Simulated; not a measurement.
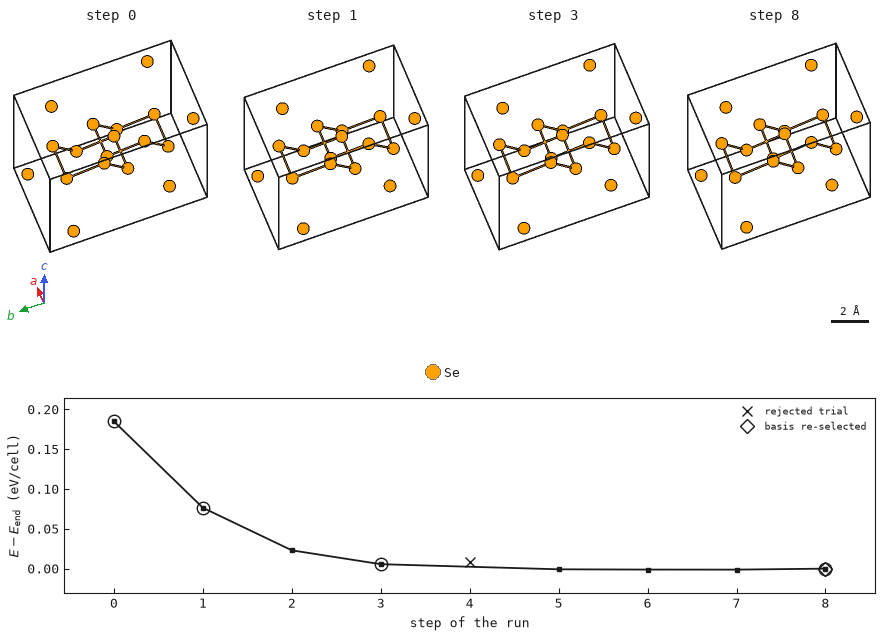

Frames of a relaxation of crystalline Se (set up in R-3), marked on the history of the run. A ball-and-stick model of the conventional cell (3 times the calculation's cell), seen from a free direction. Lengths and directions refer to the drawn axes.

Phase: rhombohedral Se6.

Theory: DFT, PBEsol, plane waves (420 eV) with PAW, scalar-relativistic.

The input:
```yaml
crystal:
  lattice:
    - [5.6809998619, 3.2799267995, 1.47633]
    - [-5.6809998619, 3.2799267995, 1.47633]
    - [0.0, -6.5598535991, 1.47633]
  atoms:
    - { symbol: Se, position: [0.28066, 0.16251, 0.91818] }
    - { symbol: Se, position: [0.91818, 0.28066, 0.16251] }
    - { symbol: Se, position: [0.16251, 0.91818, 0.28066] }
    - { symbol: Se, position: [0.71934, 0.83749, 0.08182] }
    - { symbol: Se, position: [0.08182, 0.71934, 0.83749] }
    - { symbol: Se, position: [0.83749, 0.08182, 0.71934] }
hamiltonian:
  xc: pbesol
  pseudopotentials:
    kind: paw
    paw:
      Se: "pseudopotentials/Se.paw"
basis:
  ecutwfc: 420
  fft_grid_basis: typed
kpoints:
  mp_grid: { grid: [4, 4, 4], shift: [0, 0, 0] }
magnetization:
  spin_polarized: false
scf:
  occupations: { method: fermi_dirac, width: 0.05 }
relax:
  max_steps: 60
  f_tol: 0.01
  cell: {}
```

Question: Describe the path.

Answer: The largest moves relative to the cell, 0.17 Å, are those of Se1, Se2, Se3, Se4, Se5 and Se6. Se2 goes along [−2 0 1]. Cell: a = b 11.362 → 10.723 Å (−5.6 %), c 4.429 → 4.537 Å (+2.4 %). Volume −8.8 %. Near-neighbour distances that change, for instance: Se1–Se2 3.414 → 3.028 Å, Se1–Se5 2.356 → 2.430 Å. The space group stays R-3 (No. 148). After 6 accepted moves (8 points after the start) the energy has fallen by 0.185 eV per cell of the calculation. Largest force component: 0.3 eV/Å at the start, 0.008 eV/Å at the end. Pressure: 0.10 GPa at the start and −0.01 GPa at the end. The line search rejected the trial step at point 4 of the run, counted from 0. At 1 point the geometry stayed and the basis and grid were re-selected for the new cell (energy shift of 1.2 meV per cell of the calculation at most each time). The program noted that a PAW file was made for another functional than the run's. Energy changes below include the shifts from bases selected anew. From step 0 to 1: Se atoms move most (0.15 Å), volume −10.3 %, energy −0.108 eV per cell of the calculation. From step 1 to 3: Se atoms move most (0.03 Å), volume +2.3 %, energy −70.8 meV per cell of the calculation. From step 3 to 8: Se atoms move most (0.03 Å), volume −0.6 %, energy −5.6 meV per cell of the calculation.

```csv
step,"E − E(0), meV/atom","largest force component, eV/Å","pressure, GPa","volume, Å³/atom",note
0,0.00,0.2977,0.10,27.509,
1,-18.07,0.4735,2.54,24.668,
2,-26.98,0.0895,-0.05,25.582,
3,-29.88,0.0407,-0.04,25.241,
4,-29.38,0.0883,0.03,24.777,rejected
5,-30.95,0.0102,0.02,25.055,
6,-31.01,0.0062,0.00,25.065,
7,-31.02,0.0081,-0.01,25.098,
8,-30.81,0.0080,-0.01,25.098,"same geometry, new basis"
```

The PBEsol relaxation behind this (6 atoms in its input) needed 21 s (wall time) on 2 threads of Intel Xeon Platinum 8488C (Sapphire Rapids). The host was shared, and the program was a development build.
